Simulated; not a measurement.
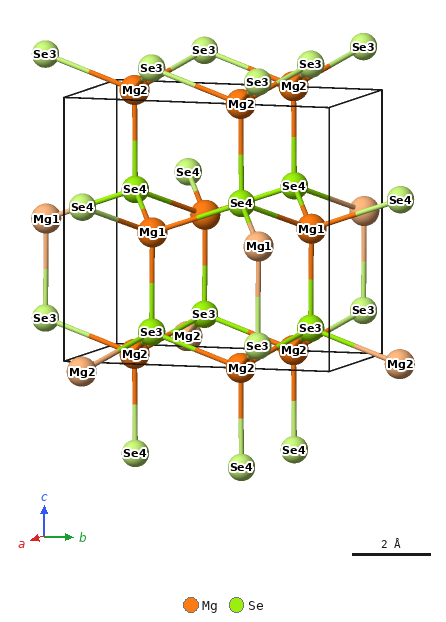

*The structure (ball-and-stick view of the cell 2 times as large as that of the calculation, set on its symmetry axes, seen slightly off an axis; neighbours outside the cell are drawn fainter; atoms are numbered from 1 in the order of the input).*

Near neighbours in the crystal (not all of them lie inside the picture): Mg has 4 Se at 2.55 to 2.57 Å; Se has 4 Mg at 2.55 to 2.57 Å.

## Band-structure calculation, with input and output: MgSe (part 1 of 2)

- system: MgSe (Cmc2₁, 4 atoms in the cell)
- method: DFT, HSE06, plane waves, PAW, no spin polarisation (unnamed code)

The structure derives from a Materials Project entry. The geometry comes from this level: r2SCAN (a point of a series of strains). It belongs to a series of runs on one base structure; here: uniaxial_y strain -1.8%. Figures and captions count atoms from 1; the log counts them from 0 in places.

## Output
```
Warning: output.stress: scf.convergence.dr2_threshold = 1e-7 eV (the SCF's general default) is looser than the 4e-10 eV advised for a printed stress (1e-10 eV for each atom of the cell: 4). What an SCF threshold leaves in a stress goes as its square root, and in the free energy as the threshold itself, and one threshold admits the most on a small cell: of the crystals measured, under no hybrid functional and no lock of the moments, on runs that ended without the residual-converged pass, on stresses that held no estimate of that error, the worst erred by over 100 MPa in a component at 1e-7 eV an atom and by under 5 at 1e-10. Set scf.convergence.dr2_threshold to 4e-10 eV or tighter. The threshold is an SCF's pass mark: one that does not reach it within its budget of iterations ends unconverged, or closes short of it on a stop that the run arms, and scf.convergence.dr2_threshold's page says what that costs each kind of run
Warning: output.stress: scf.exx.energy_threshold = 1e-6 eV is looser than the 4e-8 eV advised for a stress under a hybrid functional (1e-8 eV for each atom of the cell: 4). Every SCF of the exchange loop can meet its threshold on dr2 while the loop round them stops early: no threshold on dr2 bounds what that leaves in the stress. Set scf.exx.energy_threshold to 4e-8 eV or tighter. The threshold is the loop's pass mark: a loop that does not reach it within its budget of cycles ends unconverged, and scf.exx.energy_threshold's page has the law
scf.n_extra_bands = 5 over 26 filled bands (N_el = 52.0): the run solves 31 bands
Engine: dft, x86_64-unknown-linux-gnu
Pseudopotentials: kind: paw
Pseudopotential: Mg, paw, valence charge 10, recommended cutoff 420 eV (normal), Mg.paw
Pseudopotential: Se, paw, valence charge 16, recommended cutoff 420 eV (normal), Se.paw
Functional definition: HSE06
  parameter a = 0.25
  parameter omega = 0.11/bohr
  exchange = pbe_x - a*pbe_x_sr(omega) + a*exact_x_sr(omega)
  correlation = pbe_c
davidson cushion auto → on  (no smearing: the cushion is to keep the highest requested band from converging to the state above it; pin scf.eigensolver.cushion to override)
Crystal: 4 atoms, lattice volume = 103.286 Å³
Basis set: ecut = 420 eV, 1991 PW (Γ), exchange–correlation on 60×60×96 points (8 copies of the dense FFT grid, shifted against one another)
Bands: 31, of which v1, the nominal top of the filled ones, is band 26 counted from 1 (25 counted from 0)
Symmetry: 4 space group operations
Space group: Cmc21 (ITA 36), of the structure as read, at distance tolerance 4.7e-5 Å
k-points: 39 of 144 (time reversal used)
Non-local potential: Mg, projectors of the file, l = 0: 3, l = 1: 2, l = 2: 1
Non-local potential: Se, projectors of the file, l = 0: 2, l = 1: 2, l = 2: 3, l = 3: 1
PAW form: soft (Blöchl's): semilocal exchange-correlation on the pseudo side does not see the compensation charge
PAW frozen core: Mg, regenerated for the run's functional, and the local potential with it (the file was generated under x = pbe(κ = 0.804, μ = 0.2195149727645171), c = pbe(β = 0.06672455060314922))
PAW frozen core: Se, regenerated for the run's functional, and the local potential with it (the file was generated under x = pbe(κ = 0.804, μ = 0.2195149727645171), c = pbe(β = 0.06672455060314922))
PAW one-centre angular grid: Mg, 110 points (default); XC on 96 Gauss nodes
PAW one-centre angular grid: Se, 590 points (default); XC on 64 Gauss nodes
Initial density: superposition of atomic densities (neutral atoms: chi_scale 0, normalization atom), corrected by the library's trained network
Initial wavefunctions: pseudopotential atomic-orbital guess
Functional: x = pbe(κ = 0.804, μ = 0.2195149727645171), c = pbe(β = 0.06672455060314922), warm-up for x = pbe(κ = 0.804, μ = 0.2195149727645171) + 0.25 (exact − pbe) at short range (hse, ω = 0.20786987370883472 Å⁻¹), c = pbe(β = 0.06672455060314922); HSE06 as pw.x's `hse` composes it (authors' and Libxc's form: `xc: wpbeh`)
SCF iter   1: F=—  HF=-14790.772928 eV  |F-HF|=—  |Δ(HF+E_count)|=         —  Δρ=6.63e-4  dr2=8.27e-4  ethr=1.77e-3  ⟨swp⟩=10.6  Hψ=5393  notcnv=1
preconditioner: auto → none  [insulator: Δε(μ)=2.746 eV  Ē_g=9.780 eV  n_scr=22 (ndim 8)  ℏωp=14.6 eV  f_vac=0.113]
iter 2 solved again at ethr=9.25e-8 eV; its pass at ethr=1.59e-6 eV (dr2=4.81e-5 eV) is discarded
SCF iter   2: F=-14790.772721 eV  HF=-14790.772751 eV  |F-HF|=2.94e-5  |Δ(HF+E_count)|=   1.77e-4  Δρ=2.69e-4  dr2=4.81e-5  ethr=9.25e-8  ⟨swp⟩=2.4  Hψ=7303  notcnv=0  defer=1
SCF 1 stopped early in 2 iterations: F = -14790.772721 eV  dr2 = 4.81e-5
  greatest PAW one-centre occupation: 1.000 electrons in one spin orbital (limit 2), on the Mg atom at site 1 (counted from 0), in its partial waves of l = 0
Initial density: handed on by an earlier stage of this run
Initial wavefunctions: those handed on with the density
Functional: x = pbe(κ = 0.804, μ = 0.2195149727645171) + 0.25 (exact − pbe) at short range (hse, ω = 0.20786987370883472 Å⁻¹), c = pbe(β = 0.06672455060314922); HSE06 as pw.x's `hse` composes it (authors' and Libxc's form: `xc: wpbeh`)
Exchange kernel: α = 0.2500, screened, ω = 0.2079 Å⁻¹, Wigner–Seitz truncation, v(0) = 1046.8490 eV·Å³, q-mesh 6×6×4, nearest image of the exchange supercell L = 24.99 Å, pair-density grid 20×20×30, without the augmentation charges, whose exchange is taken in its separable form by FFT convolution over the k-point mesh (sized by the pseudopotential files, 25×24×48 at the most), smooth part of the exact exchange by density-matrix convolution
Frozen-core exchange: fock
SCF iter   1: F=—  HF=-14794.793387 eV  |F-HF|=—  |Δ(HF+E_count)|=         —  Δρ=3.36e-3  dr2=7.36e-3  ethr=9.25e-7  ⟨swp⟩=8.0  Hψ=5789  notcnv=0
preconditioner: auto → none  [insulator: Δε(μ)=3.693 eV  Ē_g=11.165 eV  n_scr=22 (ndim 8)  ℏωp=14.6 eV  f_vac=0.111]
SCF iter   2: F=—  HF=-14794.781164 eV  |F-HF|=—  |Δ(HF+E_count)|=   1.22e-2  Δρ=1.58e-3  dr2=1.67e-3  ethr=9.25e-7  ⟨swp⟩=4.0  Hψ=4621  notcnv=0
SCF iter   3: F=—  HF=-14794.780872 eV  |F-HF|=—  |Δ(HF+E_count)|=   2.91e-4  Δρ=5.22e-4  dr2=6.32e-4  ethr=9.25e-7  ⟨swp⟩=3.0  Hψ=3428  notcnv=0
SCF iter   4: F=—  HF=-14794.788341 eV  |F-HF|=—  |Δ(HF+E_count)|=   7.47e-3  Δρ=4.08e-4  dr2=9.41e-5  ethr=2.47e-7  ⟨swp⟩=4.0  Hψ=4797  notcnv=0
SCF iter   5: F=—  HF=-14794.788301 eV  |F-HF|=—  |Δ(HF+E_count)|=   3.98e-5  Δρ=5.76e-5  dr2=8.79e-6  ethr=1.74e-7  ⟨swp⟩=3.0  Hψ=3796  notcnv=0
SCF iter   6: F=-14794.788374 eV  HF=-14794.788376 eV  |F-HF|=1.76e-6  |Δ(HF+E_count)|=   7.49e-5  Δρ=3.47e-5  dr2=1.10e-6  ethr=4.42e-9  ⟨swp⟩=4.4  Hψ=4357  notcnv=0
SCF 2 stopped early in 6 iterations: F = -14794.788374 eV  dr2 = 1.10e-6
  Residual-converged pass: ⟨swp⟩=3.0  Hψ=2847  notcnv=0  max |occ|·‖R‖ = 5.4e-6 eV (tolerance 6.7e-6 eV)  dr2=1.10e-6  dr2_onsite=3.81e-7  max |Δocc| = 0.0e0
hybrid outer 1: dexx = +8.305e-3 eV, tail = 1.05e-4 eV
Exchange kernel: α = 0.2500, screened, ω = 0.2079 Å⁻¹, Wigner–Seitz truncation, v(0) = 1046.8490 eV·Å³, q-mesh 6×6×4, nearest image of the exchange supercell L = 24.99 Å, pair-density grid 20×20×30, without the augmentation charges, whose exchange is taken in its separable form by FFT convolution over the k-point mesh (sized by the pseudopotential files, 25×24×48 at the most), smooth part of the exact exchange by density-matrix convolution
Frozen-core exchange: fock
SCF iter   1: F=—  HF=-14794.788496 eV  |F-HF|=—  |Δ(HF+E_count)|=         —  Δρ=3.22e-5  dr2=6.05e-7  ethr=1.01e-6  ⟨swp⟩=2.6  Hψ=2714  notcnv=0
preconditioner: auto → none  [insulator: Δε(μ)=3.734 eV  Ē_g=11.158 eV  n_scr=22 (ndim 8)  ℏωp=14.6 eV  f_vac=0.115]
SCF iter   2: F=—  HF=-14794.788497 eV  |F-HF|=—  |Δ(HF+E_count)|=   6.99e-7  Δρ=2.08e-5  dr2=2.18e-7  ethr=1.07e-9  ⟨swp⟩=4.1  Hψ=4977  notcnv=0
SCF iter   3: F=—  HF=-14794.788497 eV  |F-HF|=—  |Δ(HF+E_count)|=   3.57e-8  Δρ=7.44e-6  dr2=6.02e-8  ethr=3.24e-10  ⟨swp⟩=3.0  Hψ=2934  notcnv=0
SCF iter   4: F=—  HF=-14794.788497 eV  |F-HF|=—  |Δ(HF+E_count)|=   3.86e-7  Δρ=4.14e-6  dr2=9.99e-9  ethr=3.86e-11  ⟨swp⟩=5.1  Hψ=4850  notcnv=0  defer=5
SCF iter   5: F=-14794.788497 eV  HF=-14794.788497 eV  |F-HF|=5.42e-10  |Δ(HF+E_count)|=   4.21e-9  Δρ=4.14e-7  dr2=2.01e-10  ethr=1.73e-11  ⟨swp⟩=3.1  Hψ=3464  notcnv=0
SCF 3 converged in 5 iterations: F = -14794.788497 eV  dr2 = 2.01e-10
  Residual-converged pass: ⟨swp⟩=3.0  Hψ=3014  notcnv=0  max |occ|·‖R‖ = 6.2e-7 eV (tolerance 6.3e-7 eV)  dr2=2.03e-10  dr2_onsite=1.00e-9  max |Δocc| = 0.0e0
```

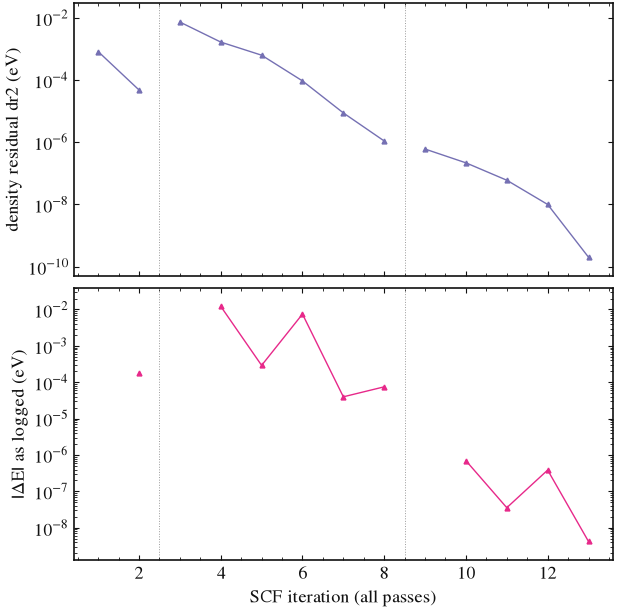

*Convergence of the self-consistent field: density residual dr2 and size of the energy change against the SCF iteration. The run starts with a semilocal functional; after that each stretch between dotted lines is one SCF of the hybrid functional between two exact rebuilds of the exchange operator by the outer loop. Early passes are stopped at a loose threshold.*

The passes take 2, 6 and 5 iterations.

```
hybrid outer 2: dexx = +4.381e-7 eV, tail = 3.49e-8 eV, Δε = 2.03e-3 eV (about 8.58e-5 eV left of the loop's levels), ΔF = 6.93e-4 eV/Å (tail 4.07e-4)
NSCF: frozen V_eff on 6 k-points
hybrid SCF converged: 2 outer / 11 inner (+2 warm-up), last move |dexx| = 4.38e-7 eV, tail = 3.49e-8 eV
Stability not checked: this state was not tested for a lower state beside it, because the functional holds exact exchange (a hybrid, or Hartree-Fock), whose exchange loop this test does not read (fock_operator; see scf.lower_state_search)
Free energy (F): -14794.788497 eV
Frozen-core exchange: fock
Harris-Foulkes:  -14794.788497 eV  (|F-HF|=5.42e-10)
Internal energy: -14794.788497 eV  (E = F + TS)
E sigma→0 (E₀):  -14794.788497 eV
Fermi energy:    3.733901 eV
--- Per-component energies (eV) ---
  E_band       = -1703.890332
  E_kinetic    = 391.203537
  E_local      = -8785.588265  (includes V_loc(G=0)·N_el)
  E_nonlocal   = -1005.153952
  E_hartree    = 3876.006811
  E_xc         = -216.682082
  E_vxc        = -220.165493  (∫ρ·V_xc dr)
  E_exx        = -239.813666  (= α·E_x^exact, valence–valence)
  E_paw        = -4217.733099  (= ΣΔE_a)
  E_vpaw       = 643.427436  (= ΣTr[D̂ρ^β])
  E_aug_tail   = -0.001192  (compensation charges beyond the density's cutoff)
  E_ewald      = -4594.814869
  E_core_change = -2.211722  (= ΣΔE_core)
  E_smearing   = -0.000000  (= −TS)
  E_closure    = 0.000000  (closes the sum)
  Σ components = -14794.788497   (vs F -14794.788497, Δ=0.00e0)
--- Forces (eV/Å), atoms counted from 1 ---
  atom   1  Mg     0.00000000    -0.00006037    -0.00239789
  atom   2  Mg     0.00000000     0.00006037    -0.00239789
  atom   3  Se     0.00000000     0.00039723     0.00241381
  atom   4  Se     0.00000000    -0.00039723     0.00241381
  max |Σ_I F_I| component: 3.19e-5 eV/Å
--- Stress (GPa, compression-positive) ---
        0.958018       0.000000       0.000000
        0.000000       1.532394       0.000000
        0.000000       0.000000       0.771198
  P = ⅓ Tr σ = 1.0872 GPa (10.872 kbar)
--- Band table (eV; the first three rows and the last of 39) ---
  k-point 0: bands = ["-75.5669", "-75.5668", "-45.3903", "-45.3901", "-45.3891", "-45.3889", "-45.3877", "-45.3877", "-45.3850", "-45.3850", "-45.3834", "-45.3834", "-40.4629", "-40.4617", "-40.4601", "-40.4593", "-40.4587", "-40.4582", "-9.0612", "-8.3844", "0.1382", "3.1622", "3.2798", "3.6606", "3.7129", "3.7339", "7.4681", "8.7752", "11.6074", "11.8285", "12.1925"]
  k-point 1: bands = ["-75.5669", "-75.5668", "-45.3903", "-45.3901", "-45.3890", "-45.3890", "-45.3877", "-45.3877", "-45.3850", "-45.3850", "-45.3834", "-45.3834", "-40.4626", "-40.4617", "-40.4601", "-40.4595", "-40.4586", "-40.4583", "-8.9734", "-8.4970", "0.5246", "2.9038", "3.2302", "3.3425", "3.5821", "3.6633", "8.2425", "8.9174", "11.6033", "11.7999", "11.8275"]
  k-point 2: bands = ["-75.5668", "-75.5668", "-45.3902", "-45.3902", "-45.3890", "-45.3890", "-45.3877", "-45.3877", "-45.3850", "-45.3850", "-45.3834", "-45.3834", "-40.4621", "-40.4621", "-40.4599", "-40.4599", "-40.4585", "-40.4585", "-8.7474", "-8.7474", "1.5591", "1.5591", "3.4009", "3.4009", "3.4988", "3.4988", "9.0399", "9.0399", "11.8291", "11.8291", "11.8523"]
  k-point 38: bands = ["-75.5668", "-75.5668", "-45.3901", "-45.3901", "-45.3888", "-45.3888", "-45.3876", "-45.3876", "-45.3850", "-45.3850", "-45.3834", "-45.3834", "-40.4627", "-40.4627", "-40.4605", "-40.4605", "-40.4596", "-40.4596", "-8.2961", "-8.2961", "0.5039", "0.5039", "2.2076", "2.2076", "3.0074", "3.0074", "9.3755", "9.3755", "10.9821", "10.9821", "12.2782"]
```

Run time: the HSE06 single point behind this (4 atoms in its input) took 63 s (wall time) on 4 threads of Intel Xeon 6975P-C (Granite Rapids), with a peak memory of 3.3 GiB. The command was `dft run input.yaml --threads 4 --pin off --max-ram 4608MiB --backend cpu --events-out ev --progress --plain --runs-dir out`. The host was shared, so the time is rough. The unnamed code was a development build.
